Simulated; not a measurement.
LaTe (space group Fm-3m, No. 225): the geometry relaxed with the program, DFT, PBE, PAW with the program's default frozen-core files, scalar-relativistic.

```
CELL_PARAMETERS angstrom
6.48731 0.00000 0.00000
0.00000 6.48731 0.00000
0.00000 0.00000 6.48731
ATOMIC_POSITIONS crystal
La 0.00000 0.00000 0.00000
Te 0.50000 0.00000 0.00000
La 0.00000 0.50000 0.50000
Te 0.50000 0.50000 0.50000
La 0.50000 0.00000 0.50000
Te 0.00000 0.00000 0.50000
La 0.50000 0.50000 0.00000
Te 0.00000 0.50000 0.00000
```

Bonds are taken as La–Te below 3.6 Å; no other contact counts. Simplification: prune 0- and 1-connected atoms, fold 2-connected ones into links.

Derive the underlying net.

The result is a uninodal 6-connected, three-periodic net: La and Te are 6-connected nodes. It is the pcu net, known from NaCl, ReO3 and the B-X framework of perovskite. It is a single net, without interpenetration.

```csv
node,links,point symbol,coordination sequence
La and Te,6,4¹²·6³,6 18 38 66
```

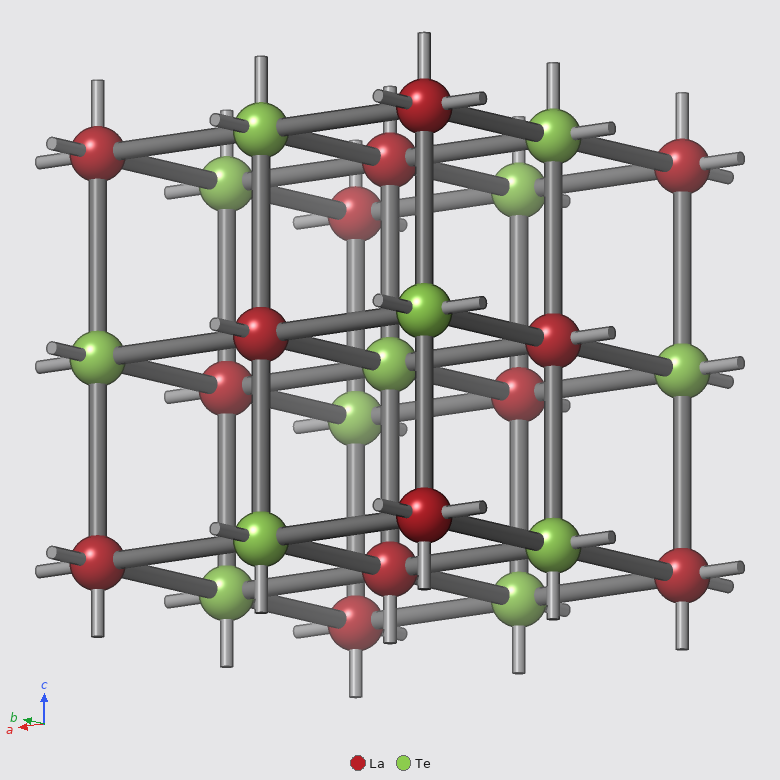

Nodes are coloured by element. Edges to nodes outside the piece are drawn as stubs.

The run behind this (2 atoms in its input) took 16 s (wall time) on one thread of Arm Neoverse V1. Command: `dft run input.yaml --threads 1 --pin off --max-ram 2048MiB --backend cpu --events-out ev --progress --plain --runs-dir out`. The host was shared, and the program was a development build.
